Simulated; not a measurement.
**Single-point calculation of Br**

The run: single-point calculation of Br (C2/m, 1 atom in the cell). Method and program: DFT PBE+D3(BJ), scalar-relativistic, plane waves, PAW, no spin polarisation.

The structure derives from a Materials Project entry. Figures and captions count atoms from 1; the log counts them from 0 in places.

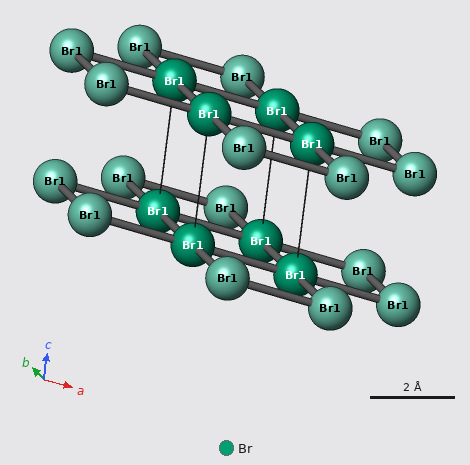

Figure 1. The input geometry (ball-and-stick view of the reduced cell, seen slightly off an axis; neighbours outside the cell are drawn fainter; atoms are numbered from 1 in the order of the input). Near neighbours in the crystal (not all of them lie inside the picture): Br has 4 Br at 2.75 Å.

### Input
```yaml
crystal:
  lattice:
    - [-1.4073920571, 1.3601343138, 3.4348917603]
    - [1.3601343138, -1.4073920571, 3.4348917603]
    - [1.3884841099, 1.3884841099, -3.4537997074]
  atoms:
    - { symbol: Br, position: [0.0, 0.0, 0.0] }
basis:
  ecutwfc: 420
kpoints:
  mp_grid: { grid: [22, 22, 22] }
hamiltonian:
  xc: pbe
  dispersion: d3bj
scf:
  occupations: { method: gaussian, width: 0.15 }
output:
  forces: true
  stress: true
  eigenvalues: true
  write_density: true
  write_potential: true
  elf: true
  volumetric_format: npy
```

Machine: 1 thread of Intel Xeon (Granite Rapids), 64 GiB of memory available, shared host.

Launched with:
```bash
dft run input.yaml --threads 1 --pin off --max-ram 2048MiB --backend cpu --events-out ev --progress --plain --runs-dir out
```

### Log
```
Engine: dft, x86_64-unknown-linux-gnu
Pseudopotentials: kind: paw
Pseudopotential: Br, paw, valence charge 7, recommended cutoff 420 eV (normal), Br.paw
Functional definition: PBE
  parameter kappa = 0.804
  parameter beta = 0.06672455060314922
  exchange = pbe_x(kappa = kappa, mu = beta*pi^2/3)
  correlation = pbe_c(beta = beta)
Crystal: 1 atoms, lattice volume = 25.947 Å³
Basis set: ecut = 420 eV, 535 PW (Γ), exchange–correlation on 54×54×54 points (8 copies of the dense FFT grid, shifted against one another)
Bands: 8, of which v1, the nominal top of the filled ones, is band 4 counted from 1 (3 counted from 0)
Symmetry: 4 space group operations
Space group: C2/m (ITA 12), of the structure as read, at distance tolerance 3.0e-5 Å
k-points: 2796 of 10648
Non-local potential: Br, projectors of the file, l = 0: 2, l = 1: 2, l = 2: 2
PAW form: soft (Blöchl's): semilocal exchange-correlation on the pseudo side does not see the compensation charge
PAW one-centre angular grid: Br, 110 points (default); XC on 64 Gauss nodes
Initial density: superposition of atomic densities (neutral atoms: chi_scale 0, normalization atom), corrected by the library's trained network
Initial wavefunctions: pseudopotential atomic-orbital guess
Functional: x = pbe(κ = 0.804, μ = 0.2195149727645171), c = pbe(β = 0.06672455060314922)
SCF iter   1: F=—  HF=-2783.198508 eV  |F-HF|=—  |Δ(HF+E_count)|=         —  Δρ=8.81e-4  dr2=1.02e-4  ethr=1.77e-3  ⟨swp⟩=7.0  Hψ=196615  notcnv=0
preconditioner: auto → none  [metal: Δε(μ)=0.007 eV  Ē_g=16.666 eV  σ=0.150 eV  W_gap=0.03  n_scr=2 (ndim 8)  ℏωp=19.3 eV  f_vac=0.000  D(μ)=0.43/eV (n_scr^D=0)  sad-step TF]
SCF iter   2: F=—  HF=-2783.198510 eV  |F-HF|=—  |Δ(HF+E_count)|=   2.82e-6  Δρ=7.75e-4  dr2=9.80e-5  ethr=1.46e-6  ⟨swp⟩=3.0  Hψ=59296  notcnv=0
SCF iter   3: F=—  HF=-2783.198554 eV  |F-HF|=—  |Δ(HF+E_count)|=   4.39e-5  Δρ=1.67e-4  dr2=3.75e-6  ethr=1.40e-6  ⟨swp⟩=2.5  Hψ=31934  notcnv=0
SCF iter   4: F=—  HF=-2783.198562 eV  |F-HF|=—  |Δ(HF+E_count)|=   7.73e-6  Δρ=8.18e-5  dr2=1.66e-6  ethr=5.36e-8  ⟨swp⟩=2.0  Hψ=31402  notcnv=0
SCF iter   5: F=—  HF=-2783.198562 eV  |F-HF|=—  |Δ(HF+E_count)|=   4.67e-7  Δρ=5.03e-5  dr2=6.67e-7  ethr=2.37e-8  ⟨swp⟩=1.0  Hψ=21504  notcnv=0
SCF iter   6: F=—  HF=-2783.198561 eV  |F-HF|=—  |Δ(HF+E_count)|=   2.13e-7  Δρ=2.44e-5  dr2=1.62e-7  ethr=9.53e-9  ⟨swp⟩=1.0  Hψ=21626  notcnv=0
SCF iter   7: F=-2783.198561 eV  HF=-2783.198561 eV  |F-HF|=9.89e-10  |Δ(HF+E_count)|=   5.71e-8  Δρ=2.62e-6  dr2=2.02e-9  ethr=1.43e-9  ⟨swp⟩=10.3  Hψ=132058  notcnv=0
SCF 1 converged in 7 iterations: F = -2783.198561 eV  dr2 = 2.02e-9
  greatest PAW one-centre occupation: 0.932 electrons in one spin orbital (limit 2), on the Br atom at site 0 (counted from 0), in its partial waves of l = 0
```

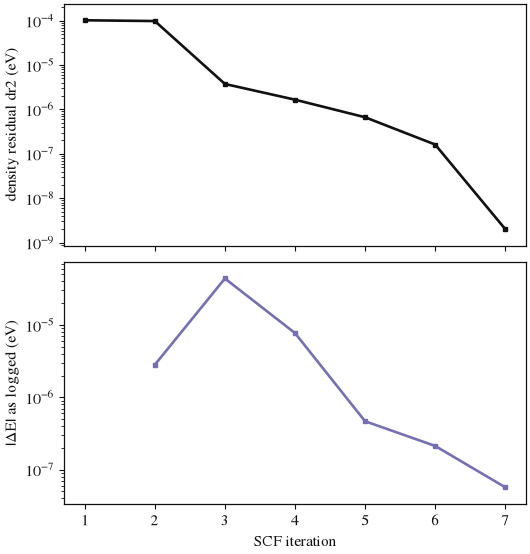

Figure 2. Convergence of the self-consistent field: density residual dr2 and size of the energy change against the SCF iteration. The residual falls at every step.

```
SCF converged after 7 iterations
Free energy (F): -2783.198561 eV
Harris-Foulkes:  -2783.198561 eV  (|F-HF|=9.89e-10)
Internal energy: -2783.193727 eV  (E = F + TS)
E sigma→0 (E₀):  -2783.196144 eV
Entropy (-TS):   -0.004835 eV (-4.835 meV/atom)
Fermi energy:    5.220769 eV
--- Per-component energies (eV) ---
  E_band       = -10.293680
  E_kinetic    = 132.570968
  E_local      = -186.090358  (includes V_loc(G=0)·N_el)
  E_nonlocal   = 70.631678
  E_hartree    = 43.410757
  E_xc         = -263.235857
  E_vxc        = -102.124858  (∫ρ·V_xc dr)
  E_paw        = -2247.147615  (= ΣΔE_a)
  E_vpaw       = -12.102300  (= ΣTr[D̂ρ^β])
  E_aug_tail   = 0.000000  (compensation charges beyond the density's cutoff)
  E_ewald      = -333.051927
  E_disp       = -0.281372  (pairwise vdW)
  E_smearing   = -0.004835  (= −TS)
  E_closure    = -0.000000  (closes the sum)
  Σ components = -2783.198561   (vs F -2783.198561, Δ=0.00e0)
--- Forces (eV/Å), atoms counted from 1 ---
  atom   1  Br     0.00000000     0.00000000     0.00000000
  max |Σ_I F_I| component: 0.00e0 eV/Å
--- Stress (GPa, compression-positive) ---
        6.832869      -0.025308       0.055707
       -0.025308       6.832869       0.055707
        0.055707       0.055707       0.757925
  P = ⅓ Tr σ = 4.8079 GPa (48.079 kbar)
--- Band table (eV; the first three rows and the last of 2796) ---
  k-point 0: bands = ["-11.9412", "2.4847", "6.2780", "6.3430", "10.3794", "14.8333", "15.8232", "21.3372"]
  k-point 1: bands = ["-11.8825", "2.5261", "6.0223", "6.0806", "10.4886", "15.2290", "16.1667", "20.0750"]
  k-point 2: bands = ["-11.7080", "2.6472", "5.3725", "5.4149", "10.7814", "16.2932", "17.0931", "18.7324"]
  k-point 2795: bands = ["-11.6009", "-0.2057", "6.0536", "6.1227", "14.2216", "14.7256", "17.7082", "23.3875"]
```

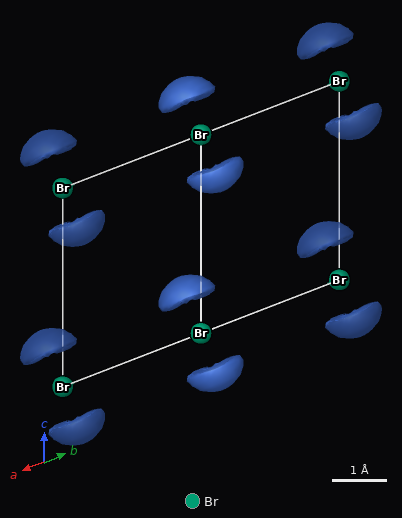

Figure 3. Isosurface of the electron localisation function at 0.9 (blue), seen along [110]. Only the valence region is drawn (cores and ρ < 0.01 e/Å³ removed). Sticks mark near contacts. The outline is the cell set on symmetry axes. Profiles from the grid: Br–Br (2.75 Å): the ELF peaks at about 0.85 between the atoms. The plotted fields are those of the smooth pseudo-waves, so they aren't physical inside the PAW spheres.

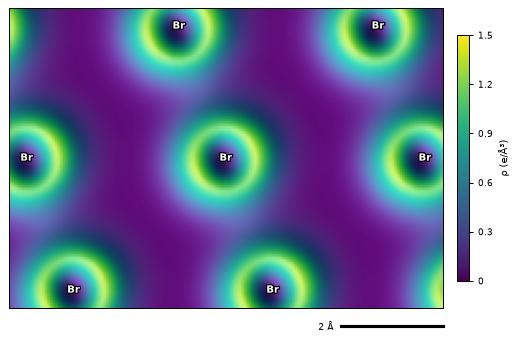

Figure 4. Valence charge density (pseudo) on the (11̄0) plane of the conventional cell. The plane passes through Br nuclei. Br–Br (2.75 Å): ρ is about 0.32 e/Å³ halfway. Away from the nuclei the density in this plane falls to 0.03 e/Å³ at its lowest.

### Key numbers

| quantity | value |
| --- | --- |
| outcome | converged |
| space group (tolerance 0.01 Å) | C2/m (12) |
| electrons treated | 7 |
| free energy | −2783.1986 eV |
| Fermi energy | 5.221 eV |
| gap on the k-point mesh | none (metallic) |
| pressure | 4.81 GPa |
| largest force (length of the vector) | under 0.001 eV/Å |
| wall time | 28 s |
| peak memory | 0.93 GiB |

### Remarks

The cell holds an odd number of electrons but the run has no spin polarisation.
